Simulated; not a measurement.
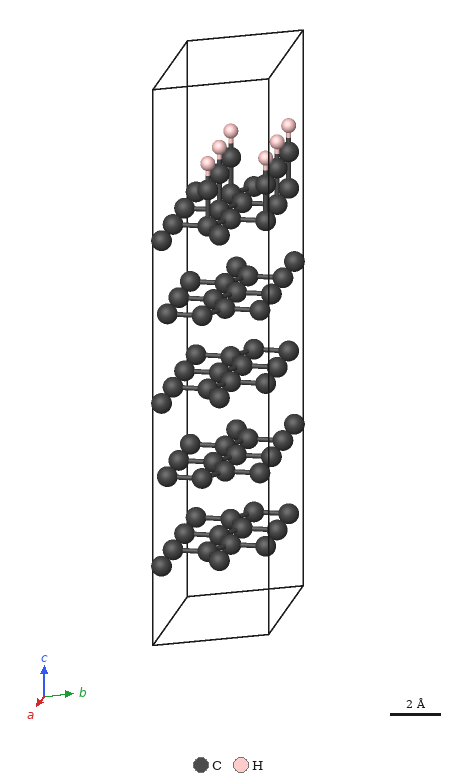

**Figure 1.** The input geometry (ball-and-stick view of the 3 × 2 repeat of the cell, with the vacuum cut short, seen slightly off an axis). An atom can appear more than once, as a periodic image.

**Geometry relaxation of C$_{11}$H (part 1 of 3)**

The run: geometry relaxation of C$_{11}$H (slab, 12 atoms in the cell). Method and program: DFT PBE+D3(BJ), scalar-relativistic, plane waves, PAW, no spin polarisation.

The structure derives from a Materials Project entry. The input holds or restrains some coordinates. It belongs to a series of runs on one base structure; here: CH put at a top C site.

What the program printed
```
Engine: dft, x86_64-unknown-linux-gnu
Pseudopotentials: kind: paw
Pseudopotential: C, paw, valence charge 4, recommended cutoff 420 eV (normal), C.paw
Pseudopotential: H, paw, valence charge 1, recommended cutoff 420 eV (normal), H.paw
Functional definition: PBE
  parameter kappa = 0.804
  parameter beta = 0.06672455060314922
  exchange = pbe_x(kappa = kappa, mu = beta*pi^2/3)
  correlation = pbe_c(beta = beta)
Crystal: 12 atoms, lattice volume = 177.313 Å³
Basis set: ecut = 420 eV, 3347 PW (Γ), exchange–correlation on 36×36×480 points (8 copies of the dense FFT grid, shifted against one another)
Bands: 35, of which v1, the nominal top of the filled ones, is band 23 counted from 1 (22 counted from 0)
Symmetry: 2 space group operations
Space group: Cm (ITA 8), of the structure as read, at distance tolerance 5.6e-5 Å
k-points: 43 of 144 (time reversal used)
Non-local potential: C, projectors of the file, l = 0: 2, l = 1: 2, l = 2: 1
Non-local potential: H, projectors of the file, l = 0: 2, l = 1: 1
PAW form: soft (Blöchl's): semilocal exchange-correlation on the pseudo side does not see the compensation charge
PAW one-centre angular grid: C, 110 points (default); XC on 64 Gauss nodes
PAW one-centre angular grid: H, 110 points (default); XC on 64 Gauss nodes
Initial density: superposition of atomic densities (neutral atoms: chi_scale 0, normalization atom), corrected by the library's trained network
Initial wavefunctions: pseudopotential atomic-orbital guess
Functional: x = pbe(κ = 0.804, μ = 0.2195149727645171), c = pbe(β = 0.06672455060314922)
SCF iter   1: F=—  HF=-2771.467298 eV  |F-HF|=—  |Δ(HF+E_count)|=         —  Δρ=7.16e-3  dr2=8.80e-1  ethr=1.77e-3  p=0.035 e·Å  D=3.55e-2 V/Å  ΔV_dip=-1.19 eV  dr2_dipole=5.05e-1  V_vac-E_F(+/−)=2.54/3.73 eV  ⟨swp⟩=11.2  Hψ=9715  notcnv=0  defer=55
efield: sawtooth ramp at fractional position 0.9729 (placed from the atoms, in the widest stretch of the axis that holds none; the zero of the levels goes with the place), width 0.0400; the density the first Hamiltonian is built on has a dipole p = 0.035 e·Å; the dipole correction subtracts the counter field D = 3.55e-2 V/Å, which shifts the + side's vacuum level by -1.19 eV against the − side's; the planar-averaged density in the ramp window peaks in size at 1.3e-5 e/Å³
preconditioner: auto → LDOS  [insulator: Δε(μ)=0.114 eV  Ē_g=14.984 eV  σ=0.100 eV  W_gap=0.54  n_scr=22 (ndim 8)  ℏωp=18.7 eV  f_vac=0.439  D(μ)=1.26/eV (n_scr^D=12)  ε∞_Penn≈2.6  β→1.0]
SCF iter   2: F=—  HF=-2781.037776 eV  |F-HF|=—  |Δ(HF+E_count)|=    9.57e0  Δρ=1.00e-1  dr2=1.12e3  ethr=1.77e-3  p=0.267 e·Å  D=2.72e-1 V/Å  ΔV_dip=-9.17 eV  dr2_dipole=9.32e2  V_vac-E_F(+/−)=0.67/9.84 eV  ⟨swp⟩=5.1  Hψ=3098  notcnv=0  defer=242  recentre
SCF iter   3: F=—  HF=-2771.458513 eV  |F-HF|=—  |Δ(HF+E_count)|=    9.58e0  Δρ=5.98e-3  dr2=7.87e-1  ethr=1.77e-3  p=0.031 e·Å  D=3.18e-2 V/Å  ΔV_dip=-1.07 eV  dr2_dipole=4.85e-1  V_vac-E_F(+/−)=2.54/3.61 eV  ⟨swp⟩=3.1  Hψ=2674  notcnv=0  defer=172
SCF iter   4: F=—  HF=-2771.447895 eV  |F-HF|=—  |Δ(HF+E_count)|=   1.06e-2  Δρ=3.98e-3  dr2=4.19e-1  ethr=1.75e-3  p=0.022 e·Å  D=2.29e-2 V/Å  ΔV_dip=-0.77 eV  dr2_dipole=2.95e-1  V_vac-E_F(+/−)=2.69/3.46 eV  ⟨swp⟩=1.5  Hψ=1895  notcnv=0  defer=189
SCF iter   5: F=—  HF=-2771.432208 eV  |F-HF|=—  |Δ(HF+E_count)|=   1.57e-2  Δρ=2.36e-3  dr2=2.40e-1  ethr=9.32e-4  p=0.023 e·Å  D=2.33e-2 V/Å  ΔV_dip=-0.78 eV  dr2_dipole=1.79e-1  V_vac-E_F(+/−)=2.92/3.70 eV  ⟨swp⟩=1.7  Hψ=1878  notcnv=0  defer=225
SCF iter   6: F=—  HF=-2771.415541 eV  |F-HF|=—  |Δ(HF+E_count)|=   1.67e-2  Δρ=1.21e-3  dr2=9.41e-3  ethr=5.33e-4  p=0.033 e·Å  D=3.38e-2 V/Å  ΔV_dip=-1.14 eV  dr2_dipole=4.12e-3  V_vac-E_F(+/−)=3.18/4.32 eV  ⟨swp⟩=2.2  Hψ=1498  notcnv=0  defer=219
SCF iter   7: F=—  HF=-2771.414941 eV  |F-HF|=—  |Δ(HF+E_count)|=   6.00e-4  Δρ=6.98e-4  dr2=3.00e-3  ethr=2.09e-5  p=0.031 e·Å  D=3.12e-2 V/Å  ΔV_dip=-1.05 eV  dr2_dipole=8.78e-5  V_vac-E_F(+/−)=3.19/4.24 eV  ⟨swp⟩=1.5  Hψ=1966  notcnv=0  defer=200
SCF iter   8: F=—  HF=-2771.416334 eV  |F-HF|=—  |Δ(HF+E_count)|=   1.39e-3  Δρ=7.15e-4  dr2=2.68e-2  ethr=6.66e-6  p=0.034 e·Å  D=3.47e-2 V/Å  ΔV_dip=-1.17 eV  dr2_dipole=2.19e-2  V_vac-E_F(+/−)=3.24/4.41 eV  ⟨swp⟩=2.3  Hψ=1871  notcnv=0  defer=200  recentre
SCF iter   9: F=—  HF=-2771.414900 eV  |F-HF|=—  |Δ(HF+E_count)|=   1.43e-3  Δρ=3.30e-4  dr2=7.24e-3  ethr=6.66e-6  p=0.031 e·Å  D=3.17e-2 V/Å  ΔV_dip=-1.07 eV  dr2_dipole=6.44e-3  V_vac-E_F(+/−)=3.24/4.31 eV  ⟨swp⟩=1.7  Hψ=1812  notcnv=0  defer=202
SCF iter  10: F=—  HF=-2771.414733 eV  |F-HF|=—  |Δ(HF+E_count)|=   1.67e-4  Δρ=2.29e-4  dr2=1.24e-3  ethr=6.66e-6  p=0.029 e·Å  D=2.94e-2 V/Å  ΔV_dip=-0.99 eV  dr2_dipole=8.27e-4  V_vac-E_F(+/−)=3.24/4.23 eV  ⟨swp⟩=1.2  Hψ=1304  notcnv=0  defer=202
SCF iter  11: F=—  HF=-2771.414655 eV  |F-HF|=—  |Δ(HF+E_count)|=   7.72e-5  Δρ=6.09e-5  dr2=3.20e-5  ethr=2.76e-6  p=0.029 e·Å  D=3.00e-2 V/Å  ΔV_dip=-1.01 eV  dr2_dipole=8.42e-7  V_vac-E_F(+/−)=3.25/4.26 eV  ⟨swp⟩=1.0  Hψ=1260  notcnv=0  defer=202
SCF iter  12: F=—  HF=-2771.414654 eV  |F-HF|=—  |Δ(HF+E_count)|=   1.74e-6  Δρ=3.65e-5  dr2=1.13e-4  ethr=5.00e-8  p=0.029 e·Å  D=3.00e-2 V/Å  ΔV_dip=-1.01 eV  dr2_dipole=1.11e-4  V_vac-E_F(+/−)=3.26/4.27 eV  ⟨swp⟩=23.4  Hψ=10042  notcnv=0
SCF iter  13: F=-2771.414617 eV  HF=-2771.414650 eV  |F-HF|=3.34e-5  |Δ(HF+E_count)|=   3.51e-6  Δρ=1.62e-5  dr2=1.62e-5  ethr=5.00e-8  p=0.029 e·Å  D=2.98e-2 V/Å  ΔV_dip=-1.00 eV  dr2_dipole=1.78e-5  V_vac-E_F(+/−)=3.26/4.26 eV  ⟨swp⟩=8.4  Hψ=5716  notcnv=0
WARN: dispersion: an atom stands within reach of a switch of its C6 between two reference coordination numbers of its element: through that C6 alone, e_disp changes by 0.025 eV or more while the distances to its neighbours run over a stretch of 0.05 Å that contains this geometry (sites counted from 0 in the run's list of atoms or, in a supercell that it derives, in that cell's: here a list of 12) — site 10 (C): coordination number 3.368 (about 3.02 to 3.71 with every neighbour 0.05 Å farther or nearer), switch near 3.492 between the references 2.999 (weight 0.73) and 3.984 (weight 0.27), e_disp changing by some 0.03 eV. This is how the published method behaves, and the energy and the forces stay consistent. Where you compare this geometry's total energy with another's, compare their components.e_disp too, and, where the geometries are yours to choose, keep both on one side of the switch, which a site's coordination number tells: a relaxation that ends in reach of it can search the other side under relax.adjacent_minimum: search, except where no move that the cell, the constraints and the symmetry allow carries the atom there
SCF 1 converged in 13 iterations: F = -2771.414617 eV  dr2 = 1.62e-5
  greatest PAW one-centre occupation: 0.684 electrons in one spin orbital (limit 2), on the C atom at site 10 (counted from 0), in its partial waves of l = 0
relax step   1: F+E_penalty+E_count = -2771.41461675 eV  Δ(F+E_penalty+E_count) = +0.000e0 eV  max|allowed force component| = 4.082e0 eV/Å  Δτ_max = 0.0000 Å  (13 SCF iters, dr2 threshold 2.25e-5 eV, accepted)
Initial density: handed on by an earlier stage of this run
Initial wavefunctions: those handed on with the density
SCF iter   1: F=—  HF=-2772.136896 eV  |F-HF|=—  |Δ(HF+E_count)|=         —  Δρ=2.34e-2  dr2=1.82e0  ethr=3.10e-3  p=0.029 e·Å  D=2.98e-2 V/Å  ΔV_dip=-1.00 eV  dr2_dipole=1.80e-1  V_vac-E_F(+/−)=3.68/4.69 eV  ⟨swp⟩=4.3  Hψ=5580  notcnv=0  defer=117
efield: sawtooth ramp at fractional position 0.9729 (handed on by an earlier solve), width 0.0400; the density the first Hamiltonian is built on has a dipole p = 0.029 e·Å; the dipole correction subtracts the counter field D = 2.98e-2 V/Å, which shifts the + side's vacuum level by -1.00 eV against the − side's; the planar-averaged density in the ramp window peaks in size at 2.0e-6 e/Å³
preconditioner: auto → LDOS  [metal: Δε(μ)=0.052 eV  Ē_g=14.898 eV  σ=0.100 eV  W_gap=0.28  n_scr=22 (ndim 8)  ℏωp=18.7 eV  f_vac=0.438  D(μ)=1.95/eV (n_scr^D=14)  β→1.0]
SCF iter   2: F=—  HF=-2772.077991 eV  |F-HF|=—  |Δ(HF+E_count)|=   5.89e-2  Δρ=1.28e-2  dr2=9.65e-1  ethr=3.10e-3  p=0.016 e·Å  D=1.63e-2 V/Å  ΔV_dip=-0.55 eV  dr2_dipole=1.76e-1  V_vac-E_F(+/−)=3.48/4.03 eV  ⟨swp⟩=3.1  Hψ=3083  notcnv=0  defer=239
SCF iter   3: F=—  HF=-2771.885495 eV  |F-HF|=—  |Δ(HF+E_count)|=   1.92e-1  Δρ=3.70e-3  dr2=1.17e-1  ethr=2.15e-3  p=0.025 e·Å  D=2.53e-2 V/Å  ΔV_dip=-0.85 eV  dr2_dipole=1.19e-2  V_vac-E_F(+/−)=3.49/4.34 eV  ⟨swp⟩=2.7  Hψ=2633  notcnv=0  defer=233
SCF iter   4: F=—  HF=-2771.876536 eV  |F-HF|=—  |Δ(HF+E_count)|=   8.96e-3  Δρ=2.09e-3  dr2=3.51e-2  ethr=2.60e-4  p=0.022 e·Å  D=2.27e-2 V/Å  ΔV_dip=-0.77 eV  dr2_dipole=6.42e-3  V_vac-E_F(+/−)=3.48/4.24 eV  ⟨swp⟩=1.8  Hψ=1557  notcnv=0  defer=236
SCF iter   5: F=—  HF=-2771.874726 eV  |F-HF|=—  |Δ(HF+E_count)|=   1.81e-3  Δρ=1.38e-3  dr2=1.20e-2  ethr=7.80e-5  p=0.023 e·Å  D=2.38e-2 V/Å  ΔV_dip=-0.80 eV  dr2_dipole=1.28e-3  V_vac-E_F(+/−)=3.45/4.25 eV  ⟨swp⟩=1.1  Hψ=1555  notcnv=0  defer=237
SCF iter   6: F=—  HF=-2771.874176 eV  |F-HF|=—  |Δ(HF+E_count)|=   5.50e-4  Δρ=6.00e-4  dr2=2.01e-3  ethr=2.66e-5  p=0.024 e·Å  D=2.44e-2 V/Å  ΔV_dip=-0.82 eV  dr2_dipole=4.13e-5  V_vac-E_F(+/−)=3.42/4.25 eV  ⟨swp⟩=1.3  Hψ=1578  notcnv=0  defer=239
SCF iter   7: F=—  HF=-2771.874035 eV  |F-HF|=—  |Δ(HF+E_count)|=   1.41e-4  Δρ=1.89e-4  dr2=2.02e-4  ethr=4.47e-6  p=0.025 e·Å  D=2.53e-2 V/Å  ΔV_dip=-0.85 eV  dr2_dipole=5.80e-5  V_vac-E_F(+/−)=3.41/4.27 eV  ⟨swp⟩=2.0  Hψ=1850  notcnv=0  defer=244
SCF iter   8: F=-2771.873978 eV  HF=-2771.874014 eV  |F-HF|=3.66e-5  |Δ(HF+E_count)|=   2.06e-5  Δρ=7.46e-5  dr2=3.28e-5  ethr=2.22e-7  p=0.025 e·Å  D=2.52e-2 V/Å  ΔV_dip=-0.85 eV  dr2_dipole=1.57e-5  V_vac-E_F(+/−)=3.41/4.26 eV  ⟨swp⟩=18.4  Hψ=10392  notcnv=0
SCF 2 converged in 8 iterations: F = -2771.873978 eV  dr2 = 3.28e-5
  greatest PAW one-centre occupation: 0.687 electrons in one spin orbital (limit 2), on the C atom at site 10 (counted from 0), in its partial waves of l = 0
relax step   2: F+E_penalty+E_count = -2771.87397784 eV  Δ(F+E_penalty+E_count) = -4.594e-1 eV  max|allowed force component| = 3.738e0 eV/Å  Δτ_max = 0.1789 Å  (8 SCF iters, dr2 threshold 1.00e-4 eV, accepted)
[... from here on the SCF iterations and repeated set-up lines of each step are left out, up to the last step ...]
SCF 3 converged in 12 iterations: F = -2772.423412 eV  dr2 = 1.84e-5
relax step   3: F+E_penalty+E_count = -2772.42341224 eV  Δ(F+E_penalty+E_count) = -5.494e-1 eV  max|allowed force component| = 1.442e0 eV/Å  Δτ_max = 0.1946 Å  (12 SCF iters, dr2 threshold 1.00e-4 eV, accepted)
SCF 4 converged in 9 iterations: F = -2772.550519 eV  dr2 = 3.95e-5
relax step   4: F+E_penalty+E_count = -2772.55051913 eV  Δ(F+E_penalty+E_count) = -1.271e-1 eV  max|allowed force component| = 9.015e-1 eV/Å  Δτ_max = 0.1910 Å  (9 SCF iters, dr2 threshold 1.00e-4 eV, accepted)
SCF 5 converged in 9 iterations: F = -2772.690959 eV  dr2 = 6.71e-6
relax step   5: F+E_penalty+E_count = -2772.69095862 eV  Δ(F+E_penalty+E_count) = -1.404e-1 eV  max|allowed force component| = 1.060e0 eV/Å  Δτ_max = 0.2000 Å  (9 SCF iters, dr2 threshold 1.00e-4 eV, accepted)
SCF 6 converged in 9 iterations: F = -2772.833749 eV  dr2 = 1.39e-5
relax step   6: F+E_penalty+E_count = -2772.83374950 eV  Δ(F+E_penalty+E_count) = -1.428e-1 eV  max|allowed force component| = 1.872e0 eV/Å  Δτ_max = 0.1339 Å  (9 SCF iters, dr2 threshold 1.00e-4 eV, accepted)
SCF 7 converged in 8 iterations: F = -2773.101007 eV  dr2 = 6.56e-6
relax step   7: F+E_penalty+E_count = -2773.10100695 eV  Δ(F+E_penalty+E_count) = -2.673e-1 eV  max|allowed force component| = 1.376e0 eV/Å  Δτ_max = 0.1951 Å  (8 SCF iters, dr2 threshold 1.00e-4 eV, accepted)
SCF 8 converged in 7 iterations: F = -2773.301732 eV  dr2 = 8.52e-6
relax step   8: F+E_penalty+E_count = -2773.30173220 eV  Δ(F+E_penalty+E_count) = -2.007e-1 eV  max|allowed force component| = 6.226e-1 eV/Å  Δτ_max = 0.1951 Å  (7 SCF iters, dr2 threshold 1.00e-4 eV, accepted)
SCF 9 converged in 7 iterations: F = -2773.367170 eV  dr2 = 1.51e-5
relax step   9: F+E_penalty+E_count = -2773.36716975 eV  Δ(F+E_penalty+E_count) = -6.544e-2 eV  max|allowed force component| = 4.890e-1 eV/Å  Δτ_max = 0.1952 Å  (7 SCF iters, dr2 threshold 7.93e-5 eV, accepted)
SCF 10 converged in 6 iterations: F = -2773.382486 eV  dr2 = 4.45e-5
relax step  10: F+E_penalty+E_count = -2773.38248629 eV  Δ(F+E_penalty+E_count) = -1.532e-2 eV  max|allowed force component| = 1.961e-1 eV/Å  Δτ_max = 0.1133 Å  (6 SCF iters, dr2 threshold 4.89e-5 eV, accepted)
SCF 11 converged in 9 iterations: F = -2773.389613 eV  dr2 = 4.80e-8
relax step  11: F+E_penalty+E_count = -2773.38961285 eV  Δ(F+E_penalty+E_count) = -7.127e-3 eV  max|allowed force component| = 1.971e-2 eV/Å  Δτ_max = 0.1254 Å  (9 SCF iters, dr2 threshold 6.19e-6 eV, accepted)
SCF 12 converged in 2 iterations: F = -2773.389613 eV  dr2 = 9.84e-9
relax step  12: F+E_penalty+E_count = -2773.38961288 eV  Δ(F+E_penalty+E_count) = -3.243e-8 eV  max|allowed force component| = 1.974e-2 eV/Å  Δτ_max = 0.0000 Å  (2 SCF iters, accepted)
SCF 13 converged in 11 iterations: F = -2773.392261 eV  dr2 = 4.41e-10
relax step  13: F+E_penalty+E_count = -2773.39226098 eV  Δ(F+E_penalty+E_count) = -2.648e-3 eV  max|allowed force component| = 4.538e-2 eV/Å  Δτ_max = 0.1585 Å  (11 SCF iters, accepted)
SCF 14 converged in 11 iterations: F = -2773.354309 eV  dr2 = 1.48e-9
relax step  14: F+E_penalty+E_count = -2773.35430918 eV  Δ(F+E_penalty+E_count) = +3.795e-2 eV  max|allowed force component| = 1.164e0 eV/Å  Δτ_max = 0.1945 Å  (11 SCF iters, dr2 threshold 2.06e-6 eV, rejected (line search))
SCF 15 converged in 11 iterations: F = -2773.393473 eV  dr2 = 1.69e-10
relax step  15: F+E_penalty+E_count = -2773.39347330 eV  Δ(F+E_penalty+E_count) = -1.212e-3 eV  max|allowed force component| = 6.428e-2 eV/Å  Δτ_max = 0.0948 Å  (11 SCF iters, accepted)
SCF 16 converged in 12 iterations: F = -2773.395802 eV  dr2 = 1.86e-11
relax step  16: F+E_penalty+E_count = -2773.39580179 eV  Δ(F+E_penalty+E_count) = -2.328e-3 eV  max|allowed force component| = 5.431e-2 eV/Å  Δτ_max = 0.0965 Å  (12 SCF iters, dr2 threshold 4.13e-6 eV, accepted)
SCF 17 converged in 10 iterations: F = -2773.397707 eV  dr2 = 1.41e-9
relax step  17: F+E_penalty+E_count = -2773.39770693 eV  Δ(F+E_penalty+E_count) = -1.905e-3 eV  max|allowed force component| = 5.615e-2 eV/Å  Δτ_max = 0.1494 Å  (10 SCF iters, dr2 threshold 2.11e-6 eV, accepted)
SCF 18 converged in 10 iterations: F = -2773.400249 eV  dr2 = 1.03e-9
relax step  18: F+E_penalty+E_count = -2773.40024911 eV  Δ(F+E_penalty+E_count) = -2.542e-3 eV  max|allowed force component| = 4.320e-2 eV/Å  Δτ_max = 0.1907 Å  (10 SCF iters, dr2 threshold 2.25e-6 eV, accepted)
SCF 19 converged in 8 iterations: F = -2773.401448 eV  dr2 = 3.34e-8
relax step  19: F+E_penalty+E_count = -2773.40144805 eV  Δ(F+E_penalty+E_count) = -1.199e-3 eV  max|allowed force component| = 7.628e-2 eV/Å  Δτ_max = 0.1944 Å  (8 SCF iters, dr2 threshold 1.11e-6 eV, accepted)
SCF 20 converged in 8 iterations: F = -2773.404829 eV  dr2 = 1.38e-8
relax step  20: F+E_penalty+E_count = -2773.40482879 eV  Δ(F+E_penalty+E_count) = -3.381e-3 eV  max|allowed force component| = 4.689e-2 eV/Å  Δτ_max = 0.1908 Å  (8 SCF iters, dr2 threshold 3.44e-6 eV, accepted)
SCF 21 converged in 10 iterations: F = -2773.406135 eV  dr2 = 1.23e-9
```

Timing: the PBE+D3(BJ) relaxation behind this (12 atoms in its input) needed 33 min of wall time on one thread of Intel Xeon at 2.5 GHz (Skylake/Cascade Lake), with a peak memory of 0.53 GiB. The command was `dft run input.yaml --threads 1 --pin off --max-ram 2560MiB --backend cpu --events-out ev --progress --plain --runs-dir out`. The host was shared, so the time is rough. The program was a development build.
